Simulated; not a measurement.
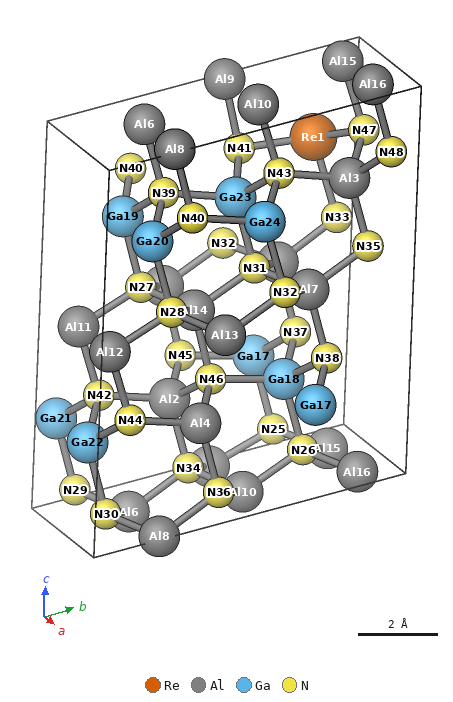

Fig. 1: The input geometry (ball-and-stick view of the cell of the calculation, seen slightly off an axis; atoms are numbered from 1 in the order of the input).

# Single-point calculation, with input and output: Al15Ga8ReN24 (part 1 of 2)

The run: single-point calculation of Al15Ga8ReN24 (defect cell, 48 atoms in the cell). Method and program: DFT PBE, scalar-relativistic, plane waves, PAW, spin-polarised.

The structure derives from a Materials Project entry. Figures and captions count atoms from 1; the log counts them from 0 in places.

## The program's output
```
Engine: dft, aarch64-unknown-linux-gnu
Pseudopotentials: kind: paw
Pseudopotential: Re, paw, valence charge 15, recommended cutoff 420 eV (normal), Re.paw
Pseudopotential: Al, paw, valence charge 3, recommended cutoff 420 eV (normal), Al.paw
Pseudopotential: Ga, paw, valence charge 13, recommended cutoff 420 eV (normal), Ga.paw
Pseudopotential: N, paw, valence charge 5, recommended cutoff 420 eV (normal), N.paw
Functional definition: PBE
  parameter kappa = 0.804
  parameter beta = 0.06672455060314922
  exchange = pbe_x(kappa = kappa, mu = beta*pi^2/3)
  correlation = pbe_c(beta = beta)
Crystal: 48 atoms, lattice volume = 515.419 Å³
Basis set: ecut = 420 eV, 10085 PW (Γ), exchange–correlation on 90×120×144 points (8 copies of the dense FFT grid, shifted against one another)
Bands: 191, of which v1, the nominal top of the filled ones, is band 142 counted from 1 (141 counted from 0)
Symmetry: 1 space group operations
Space group: P1 (ITA 1), of the structure as read, at distance tolerance 8.0e-5 Å
Magnetic group: BNS 1.1 (UNI 1), of the structure as read, at distance tolerance 8.0e-5 Å
k-points: 4
Non-local potential: Re, projectors of the file, l = 0: 3, l = 1: 2, l = 2: 2, l = 3: 1
Non-local potential: Al, projectors of the file, l = 0: 2, l = 1: 2, l = 2: 1
Non-local potential: Ga, projectors of the file, l = 0: 2, l = 1: 2, l = 2: 3, l = 3: 1
Non-local potential: N, projectors of the file, l = 0: 2, l = 1: 2, l = 2: 1
PAW form: soft (Blöchl's): semilocal exchange-correlation on the pseudo side does not see the compensation charge
PAW one-centre angular grid: Re, 590 points (default); XC on 64 Gauss nodes
PAW one-centre angular grid: Al, 110 points (default); XC on 64 Gauss nodes
PAW one-centre angular grid: Ga, 590 points (default); XC on 64 Gauss nodes
PAW one-centre angular grid: N, 110 points (default); XC on 64 Gauss nodes
Initial density: superposition of atomic densities (chi_scale 0.1, normalization cell, long waves kept (reshape's long-wave potential 0.23 eV rms))
Starting moments: Σ|m| = 1 μB on 5 of 48 sites
Initial wavefunctions: pseudopotential atomic-orbital guess
Functional: x = pbe(κ = 0.804, μ = 0.2195149727645171), c = pbe(β = 0.06672455060314922)
SCF iter   1: F=—  HF=-58458.206026 eV  |F-HF|=—  |Δ(HF+E_count)|=         —  Δρ=6.14e-2 (↑6.14e-2 ↓6.12e-2)  dr2=8.46e1  dr2_m=7.65e-2  M=0.500 μB ∫|m|=0.524 μB  β_m=0.30  ethr=3.10e-3  ⟨swp⟩=6.0  Hψ=5984  notcnv=0  defer=60
Mixer restart at iter 1: flushing history
preconditioner: auto → Kerker (q_TF=auto, 2.470 Å⁻¹)  [metal: Δε(μ)=0.006 eV  Ē_g=15.758 eV  σ=0.050 eV  W_gap=0.07  n_scr=138 (ndim 8)  ℏωp=27.2 eV  f_vac=0.000  D(μ)=9.95/eV (n_scr^D=58)]
spin=Collinear: Kerker preconditioning applied to the charge; magnetization (m = ρ↑ − ρ↓) channel mixes plain (no charge-response kernel on spin).
SCF iter   2: F=—  HF=-58449.916169 eV  |F-HF|=—  |Δ(HF+E_count)|=    8.29e0  Δρ=3.72e-2 (↑3.66e-2 ↓3.72e-2)  dr2=3.07e1  dr2_m=3.61e-2  M=0.387 μB ∫|m|=0.405 μB  β_m=0.50  ethr=3.10e-3  ⟨swp⟩=2.0  Hψ=2818  notcnv=0  defer=346
SCF iter   3: F=—  HF=-58453.354774 eV  |F-HF|=—  |Δ(HF+E_count)|=    3.44e0  Δρ=1.50e-2 (↑1.39e-2 ↓1.50e-2)  dr2=4.09e0  dr2_m=1.80e-2  M=0.000 μB ∫|m|=0.060 μB  β_m=0.75  ethr=3.10e-3  ⟨swp⟩=2.2  Hψ=2663  notcnv=0  defer=346
SCF iter   4: F=—  HF=-58454.010292 eV  |F-HF|=—  |Δ(HF+E_count)|=   6.56e-1  Δρ=3.80e-3 (↑3.66e-3 ↓3.80e-3)  dr2=4.60e-1  dr2_m=2.38e-3  M=0.000 μB ∫|m|=0.022 μB  β_m=0.87  ethr=1.44e-3  ⟨swp⟩=2.1  Hψ=2720  notcnv=0  defer=356
SCF iter   5: F=—  HF=-58454.185046 eV  |F-HF|=—  |Δ(HF+E_count)|=   1.75e-1  Δρ=1.73e-3 (↑1.72e-3 ↓1.73e-3)  dr2=1.54e-1  dr2_m=3.86e-5  M=0.000 μB ∫|m|=0.003 μB  β_m=0.76  ethr=1.62e-4  ⟨swp⟩=2.0  Hψ=2749  notcnv=0  defer=356
preconditioner: auto → Resta (q_TF=auto, 2.470 Å⁻¹)  ε∞=4.3  [insulator: Δε(μ)=0.590 eV  Ē_g=14.936 eV  σ=0.050 eV  W_gap=1.00  n_scr=138 (ndim 8)  ℏωp=27.2 eV  f_vac=0.000  D(μ)=0.00/eV (n_scr^D=0)  ε∞_Penn≈4.3]
spin=Collinear: Resta preconditioning applied to the charge; magnetization (m = ρ↑ − ρ↓) channel mixes plain (no charge-response kernel on spin).
SCF iter   6: F=—  HF=-58454.130888 eV  |F-HF|=—  |Δ(HF+E_count)|=   5.42e-2  Δρ=8.39e-4 (↑7.67e-4 ↓8.39e-4)  dr2=2.01e-2  dr2_m=1.21e-4  M=0.000 μB ∫|m|=0.003 μB  β_m=0.75  ethr=5.41e-5  ⟨swp⟩=2.0  Hψ=2658  notcnv=0  defer=356
SCF iter   7: F=—  HF=-58454.124422 eV  |F-HF|=—  |Δ(HF+E_count)|=   6.47e-3  Δρ=3.16e-4 (↑3.16e-4 ↓3.11e-4)  dr2=2.99e-3  dr2_m=1.44e-5  M=0.000 μB ∫|m|=0.002 μB  β_m=0.84  ethr=7.09e-6  ⟨swp⟩=2.0  Hψ=2620  notcnv=0  defer=356
SCF iter   8: F=—  HF=-58454.124152 eV  |F-HF|=—  |Δ(HF+E_count)|=   2.70e-4  Δρ=1.80e-4 (↑1.79e-4 ↓1.80e-4)  dr2=7.15e-4  dr2_m=7.01e-8  M=0.000 μB ∫|m|=0.000 μB  β_m=0.77  ethr=1.05e-6  ⟨swp⟩=2.4  Hψ=2621  notcnv=0  defer=349
SCF iter   9: F=—  HF=-58454.124066 eV  |F-HF|=—  |Δ(HF+E_count)|=   8.66e-5  Δρ=5.22e-5 (↑5.22e-5 ↓5.19e-5)  dr2=5.97e-5  dr2_m=7.76e-8  M=0.000 μB ∫|m|=0.000 μB  β_m=0.79  ethr=2.52e-7  ⟨swp⟩=2.0  Hψ=2639  notcnv=0  defer=349
SCF iter  10: F=—  HF=-58454.124238 eV  |F-HF|=—  |Δ(HF+E_count)|=   1.72e-4  Δρ=1.75e-5 (↑1.72e-5 ↓1.75e-5)  dr2=5.63e-6  dr2_m=1.45e-8  M=0.000 μB ∫|m|=0.000 μB  β_m=0.79  ethr=2.10e-8  ⟨swp⟩=2.0  Hψ=2632  notcnv=0  defer=349
SCF iter  11: F=—  HF=-58454.124239 eV  |F-HF|=—  |Δ(HF+E_count)|=   1.27e-6  Δρ=7.00e-6 (↑7.00e-6 ↓6.96e-6)  dr2=8.18e-7  dr2_m=7.96e-10  M=0.000 μB ∫|m|=0.000 μB  β_m=0.77  ethr=1.98e-9  ⟨swp⟩=2.0  Hψ=2602  notcnv=0  defer=349
SCF iter  12: F=-58454.124239 eV  HF=-58454.124239 eV  |F-HF|=6.31e-8  |Δ(HF+E_count)|=   1.35e-7  Δρ=2.35e-6 (↑2.35e-6 ↓2.33e-6)  dr2=9.89e-8  dr2_m=1.20e-10  M=0.000 μB ∫|m|=0.000 μB  ethr=3.52e-11  ⟨swp⟩=12.5  Hψ=9768  notcnv=0
SCF 1 converged in 12 iterations: F = -58454.124239 eV  dr2 = 9.89e-8
  greatest PAW one-centre occupation: 1.000 electrons in one spin orbital (limit 2), on the Re atom at site 0 (counted from 0), in its partial waves of l = 0
```

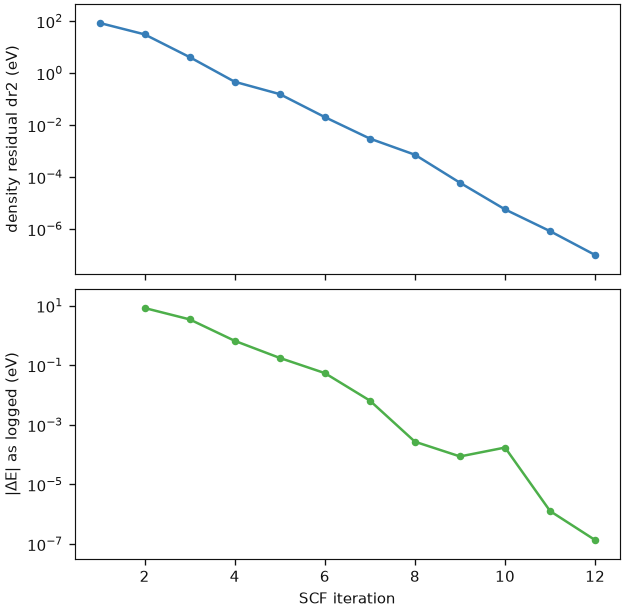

Fig. 2: Convergence of the self-consistent field: density residual dr2 and size of the energy change against the SCF iteration. The residual falls at every step.

```
WARN: the starting moments were not kept: the SCF closed with an absolute magnetisation of 5.2e-5 μB, where they sum to 1 μB in size (5 sites). That is at most 0.1 of that sum. Measured as dr2_m measures the in/out step, that magnetisation stands 2.9e-10 eV from none, at or under the dr2_threshold of 1.0e-7 eV: it is no larger than a step whose dr2_m would equal this threshold. The system may hold no moment; this SCF shows only that its start led to no more than that. To try another start: raise the starting moments (crystal.atoms[].spin, magnetization.per_species, magnetization.initial_magnetization, or on a non-collinear deck that types none of these the spinor_matrix: blocks that start its atoms; where the total moment is fixed, keep their sum and leave initial_magnetization as it is; typed ones take the place of any that the run laid by itself, positive ones on a crystal's lanthanoids without a Hubbard term where scf.initial_density.shell_occupations: [] is typed) or, if the notice of its spin-set hold's release reads "site moments contracting" or "site moments show no strong build", lengthen the hold (scf.mixing.spin_hold: { on: { confirm: 4 } }). Each may lead to a state that holds a moment. A second SCF, from the converged charge density, with the starting moments and any scf.initial_density.shell_occupations laid on it anew, would have followed, and was not run: the deck does not ask for one (magnetization.retry_lost_moments is false, the default). To let it run, set magnetization.retry_lost_moments: true and run the deck again, where that key's refused combinations let it; where memory then withholds it, that run's warning says so.
SCF converged after 12 iterations
Magnetization: 0.0000 μB (142.0000 up, 142.0000 down)
Absolute magnetization: 0.0001 μB (∫|ρ↑−ρ↓|, with the PAW one-centre terms)
Spin contamination: 0.0000 ħ² per cell (⟨S²⟩ above its minimum at these occupations)
Per-site moments (μB) at R_I (Å): [(-1.37854783691074e-6, 0.813520394312303), (1.0271244986430245e-9, 0.7743934153509251), (-3.5383529630340055e-8, 0.7671973485450424), (-1.3922140958154132e-9, 0.7739330949016396), (-9.139353950074102e-10, 0.7830128516185499), (-3.785368390580929e-9, 0.7780315060679329), (1.0579695457409885e-8, 0.7766520224151922), (7.746511924025158e-9, 0.779185425948413), (-2.0617095472023517e-9, 0.7756984046903902), (9.966538535404132e-9, 0.7792253401946199), (-4.0520369024190503e-8, 0.7807883527424069), (-9.782291407534074e-8, 0.7819025780500577), (-1.0571292359123627e-9, 0.7806232421009971), (1.6000210873954086e-9, 0.7757329102144271), (6.089012250018331e-9, 0.7770093626973301), (5.020843067667065e-8, 0.777048308864036), (1.8868798853520638e-8, 0.7947724899721604), (1.2324746449355293e-8, 0.7967182790730103), (1.9627585748935776e-7, 0.7946809791594638), (8.088359579960736e-8, 0.7925656475008762), (1.0478862836317515e-8, 0.7972836950579424), (1.0722372716748321e-8, 0.7975528239513581), (1.1427596287649989e-7, 0.7899058595203611), (2.3803368694003115e-7, 0.7936180995304898), (1.4986079286785403e-7, 0.7867998738902856), (7.039917326302573e-8, 0.7780242841254927), (4.9277106792409016e-8, 0.778415565390289), (4.3294815907090795e-8, 0.7805337702519008), (1.9212251858164857e-8, 0.7805770119517683), (-1.567044728855722e-9, 0.7780791950253937), (5.276399211380028e-8, 0.7806248243165599), (5.715257203863383e-8, 0.7807735995981672), (-6.793979276854587e-8, 0.7807883527424069), (3.5895268504908206e-10, 0.7804641566011322), (5.6810690234792813e-8, 0.7732121688578185), (-1.192858300956986e-8, 0.780079592525087), (2.82027945743276e-9, 0.786568699469941), (4.907872866004058e-8, 0.7766520224151922), (6.923542329483816e-8, 0.7780315060679329), (1.1153996001005685e-7, 0.779185425948413), (6.144290945065707e-7, 0.7756984046903902), (-6.574517946616739e-9, 0.7743934153509251), (-1.6598934313924607e-7, 0.7746646458469822), (-2.897518159852566e-8, 0.7739330949016396), (-9.099106474351788e-9, 0.7791638683298578), (5.589087458798176e-8, 0.7754663222466706), (6.197983710927603e-7, 0.7679067875616593), (2.417130233603127e-7, 0.7671973485450424)]
Free energy (F): -58454.124239 eV
Harris-Foulkes:  -58454.124239 eV  (|F-HF|=6.31e-8)
Internal energy: -58454.124239 eV  (E = F + TS)
E sigma→0 (E₀):  -58454.124239 eV
Fermi energy:    11.425575 eV
--- Per-component energies (eV) ---
  E_band       = -54.167933
  E_kinetic    = 5054.423407
  E_local      = -24739.781977  (includes V_loc(G=0)·N_el)
  E_nonlocal   = 4726.135692
  E_hartree    = 10996.092611
  E_xc         = -3023.763401
  E_vxc        = -3075.586092  (∫ρ·V_xc dr)
  E_paw        = -34678.268947  (= ΣΔE_a)
  E_vpaw       = -4011.539345  (= ΣTr[D̂ρ^β])
  E_aug_tail   = 0.001604  (compensation charges beyond the density's cutoff)
  E_ewald      = -16788.963228
  E_smearing   = -0.000000  (= −TS)
  E_closure    = -0.000000  (closes the sum)
  Σ components = -58454.124239   (vs F -58454.124239, Δ=0.00e0)
--- Forces (eV/Å), atoms counted from 1 ---
  atom   1  Re     0.00718212    -0.00163467     0.00107241
  atom   2  Al     0.00107244    -0.00220981    -0.00141324
  atom   3  Al     0.00563012     0.00029318    -0.00188035
  atom   4  Al     0.00053173    -0.00108265    -0.00073516
  atom   5  Al     0.00017651     0.00216865     0.00076950
  atom   6  Al     0.00085766    -0.00103687     0.00408023
  atom   7  Al    -0.00412923    -0.00193508     0.00011873
  atom   8  Al     0.00166807     0.00152695     0.00398438
  atom   9  Al     0.00645859     0.00212648     0.00184154
  atom  10  Al    -0.00010190     0.00647418     0.00202882
  atom  11  Al    -0.00228415    -0.00076168     0.00215702
  atom  12  Al    -0.00006319     0.00101853     0.00500896
  atom  13  Al    -0.00132036     0.00039908    -0.00042171
  atom  14  Al    -0.00397247     0.00042513     0.00112134
  atom  15  Al     0.00373111     0.00234223     0.00164439
  atom  16  Al    -0.00016539     0.00296364    -0.00325317
  atom  17  Ga    -0.00014656     0.00010470    -0.00269383
  atom  18  Ga    -0.00239638    -0.00199064    -0.00018773
  atom  19  Ga    -0.00381111     0.00028203    -0.00124250
  atom  20  Ga    -0.00038208     0.00289725    -0.00140849
  atom  21  Ga    -0.00449282    -0.00006639     0.00154093
  atom  22  Ga    -0.00287265     0.00021056    -0.00268583
  atom  23  Ga     0.00031566     0.00075813     0.00267856
  atom  24  Ga    -0.00579591    -0.00131243    -0.00369518
  atom  25  N     -0.01470417    -0.00118463     0.00047509
  atom  26  N     -0.00025084    -0.00373265     0.00193555
  atom  27  N     -0.00018763     0.00182937     0.00014097
  atom  28  N      0.00010493    -0.00381565    -0.00434053
  atom  29  N     -0.00395122     0.00184719    -0.00064202
  atom  30  N     -0.00460235    -0.00224234    -0.00771731
  atom  31  N     -0.00015378     0.00213098     0.00114457
  atom  32  N     -0.00050556     0.00120641     0.00363877
  atom  33  N      0.00014280    -0.00201135     0.00775202
  atom  34  N     -0.00005049    -0.00713527     0.00005356
  atom  35  N      0.00288510    -0.00535842    -0.00024686
  atom  36  N     -0.00578785    -0.00195515    -0.00179991
  atom  37  N      0.00334749     0.00009139    -0.00312774
  atom  38  N      0.00251381     0.00004785     0.00267406
  atom  39  N      0.00318163    -0.00219500    -0.00218035
  atom  40  N      0.00398523     0.00318577     0.00571386
  atom  41  N     -0.00246859     0.00360545    -0.00496948
  atom  42  N     -0.00218365     0.00173159    -0.00198787
  atom  43  N      0.00756928     0.00254247     0.00182414
  atom  44  N      0.00091576    -0.00090486    -0.00134556
  atom  45  N      0.00347283    -0.00034623    -0.00297987
  atom  46  N      0.00242848     0.00076741    -0.00120785
  atom  47  N     -0.00028584     0.00179554    -0.00180694
  atom  48  N      0.00883205    -0.00186591     0.00053681
  max |Σ_I F_I| component: 6.28e-5 eV/Å
--- Band table (eV; the first three rows and the last of 8) ---
  k-point 0 ↑: bands = ["-69.0025", "-31.2813", "-31.2738", "-30.5715", "-7.0085", "-6.4698", "-6.1709", "-6.0808", "-6.0454", "-6.0365", "-6.0079", "-5.9482", "-5.7866", "-5.7384", "-5.7033", "-5.5883", "-5.4522", "-5.4485", "-5.4246", "-5.4048", "-5.2686", "-5.2620", "-5.2172", "-5.1521", "-4.9693", "-4.8917", "-4.5775", "-4.5556", "-4.5488", "-4.5465", "-4.5101", "-4.4765", "-4.4644", "-4.4636", "-4.4400", "-4.4361", "-4.3957", "-4.3858", "-4.3832", "-4.3711",
      "-4.3212", "-4.3125", "-4.3118", "-4.3078", "-4.3031", "-4.2966", "-4.2758", "-4.2721", "-4.2446", "-4.2365", "-4.2261", "-4.2149", "-4.1773", "-3.9698", "-3.9034", "-3.8193", "-3.7442", "-3.7333", "-3.6971", "-3.5371", "-3.5243", "-3.5019", "-3.3911", "-3.2230", "-3.2020", "-3.0535", "-2.9139", "-2.9115", "2.1056", "2.2042", "2.3146", "2.5242", "2.6631", "2.7214", "3.0525", "3.1343", "3.1458", "3.2958", "3.3651", "3.3750",
      "3.4730", "3.5193", "3.6819", "3.9373", "3.9997", "4.0513", "4.1437", "4.2851", "4.3442", "4.7621", "4.8303", "4.8909", "4.9331", "5.0831", "5.1359", "5.3317", "5.3894", "5.4915", "5.5238", "5.5612", "5.6127", "5.7894", "5.8210", "5.9300", "6.0529", "6.1865", "6.3797", "6.4246", "6.4970", "6.6094", "6.6771", "6.7338", "6.7602", "6.7929", "6.8298", "6.9500", "7.0039", "7.0285", "7.0668", "7.1448",
      "7.2323", "7.2451", "7.3086", "7.3795", "7.4333", "7.4677", "7.5084", "7.5276", "7.5484", "7.5903", "7.6524", "7.7049", "7.7366", "7.7882", "7.8682", "7.8840", "8.1547", "8.3652", "8.4258", "8.4488", "11.0094", "11.1398", "11.6687", "12.1535", "12.4583", "12.6724", "13.4924", "13.6188", "13.6812", "13.8304", "13.9359", "14.1365", "14.2470", "14.3041", "14.3239", "14.3611", "14.4328", "14.4582", "14.5608", "14.6854",
      "14.7641", "14.9428", "14.9770", "15.1427", "15.2642", "15.4097", "15.6722", "15.8059", "16.0163", "16.1393", "16.3307", "16.4279", "16.5446", "16.6247", "16.8306", "16.9942", "17.5026", "17.6143", "17.7006", "17.7684", "17.8082", "17.9037", "17.9825", "18.0042", "18.0706", "18.0958", "18.1565", "18.2522", "18.3913", "18.5583", "18.6230"]
```

The run behind this (48 atoms in its input) took 5.1 min of wall time on 4 threads of Arm Neoverse N1, with a peak memory of 2.3 GiB. Command: `dft run input.yaml --threads 4 --pin off --max-ram 10240MiB --backend cpu --events-out ev --progress --plain --runs-dir out`. The host was shared with other jobs. The program was a development build.
